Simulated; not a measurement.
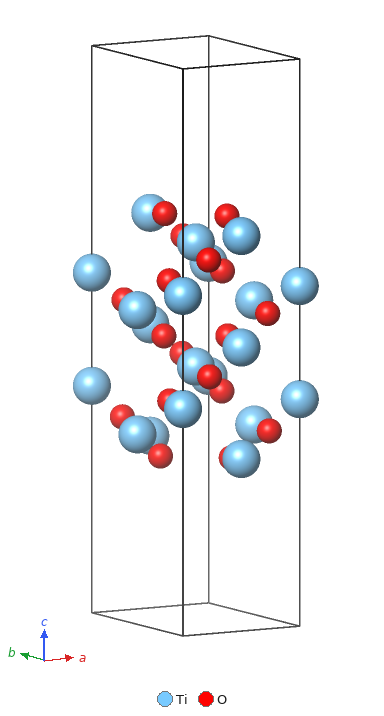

Structure drawing (spheres-only), viewed from the side at a slight tilt. The lines enclose the simulation cell; boundary atoms appear with their images.

TiO₂, a = 5.33 Å, b = 5.47 Å, c = 25.67 Å, α = 90.00°, β = 90.00°, γ = 119.19°.

Theory: DFT PBEsol, scalar-relativistic, plane waves, PAW. Numerical settings: an energy cutoff of 420 eV, k-points on a 6×6×1 grid, Gaussian smearing of 0.05 eV, no spin polarisation.

### Is it conducting or gapped at this level?

A semiconductor at this level, with a gap of 2.27 eV on the k-mesh (the true edges may lie between mesh points, so the gap can be somewhat smaller).

The model was built from a structure based on an entry of the Crystallography Open Database, from which, or from its relaxed cell, a slab was cut. The atoms were relaxed in a fixed cell with DFT PBEsol, scalar-relativistic, plane waves, PAW.

The PBEsol relaxation behind this (27 atoms in its input) took 10 min of wall time on 4 threads of Arm Neoverse V1, with a peak memory of 2.6 GiB. The host was shared with other jobs. The program was a development build.
